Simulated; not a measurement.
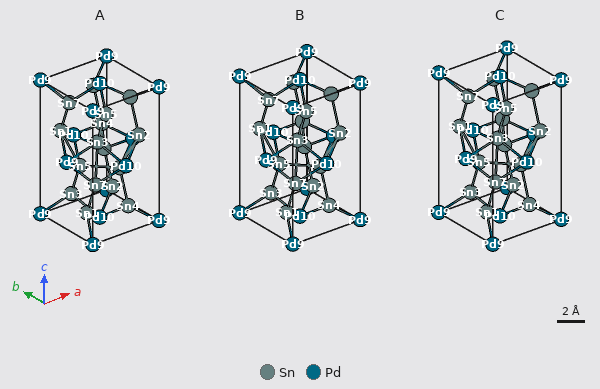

3 geometries from one relaxation of solid Sn4Pd (built on the database_41 type), in shuffled order. A ball-and-stick model of the conventional cell (2 times the calculation's cell), seen from a free direction. Lengths and directions refer to the drawn axes.

Case: structure reported for this formula (Aea2, No. 41).

Level of theory: DFT PBE, scalar-relativistic, plane waves, PAW. (plane-wave cutoff 420 eV; k-point mesh 6 × 8 × 8; occupations gaussian; smearing width 0.1 eV; no spin polarisation; cell and atoms relaxed; force threshold 0.01 eV/Å; at most 80 steps)

Q: Order the frames from highest to lowest energy.

A: A, C, B. They are steps 0, 1, 4, at +16.1 meV per atom, +12.0 meV per atom relative to the last. Over 3 accepted moves (4 points after the start) the energy falls by 16.1 meV per atom. The largest force component goes from 0.22 to 0.0063 eV/Å. The pressure goes from 3.85 to −0.04 GPa. The SCF was repeated once at an unchanged geometry on a basis and grid sized afresh for the cell, which shifted the energy by 0.4 meV per atom at most. The largest moves relative to the cell, 0.040 Å, are those of Pd atoms. Largest moves by element: Pd 0.040 Å, Sn 0.029 Å. Cell: a 6.389 → 6.508 Å (+1.9 %), b 6.441 → 6.546 Å (+1.6 %), c 11.446 → 11.690 Å (+2.1 %). Volume +5.7 %. Near-neighbour distances that change, for instance: Sn–Sn 3.008 → 3.096 Å, Sn–Sn 3.047 → 3.132 Å, Pd–Sn 2.750 → 2.827 Å, Pd–Sn 2.786 → 2.840 Å. The space group (tolerance 0.01 Å) goes from Aea2 (No. 41) to Ccce (No. 68). The run took 2.2 min on 4 threads of Intel(R) Xeon(R) 6975P-C (Granite Rapids) (shared host), peak memory 1.7 GiB.
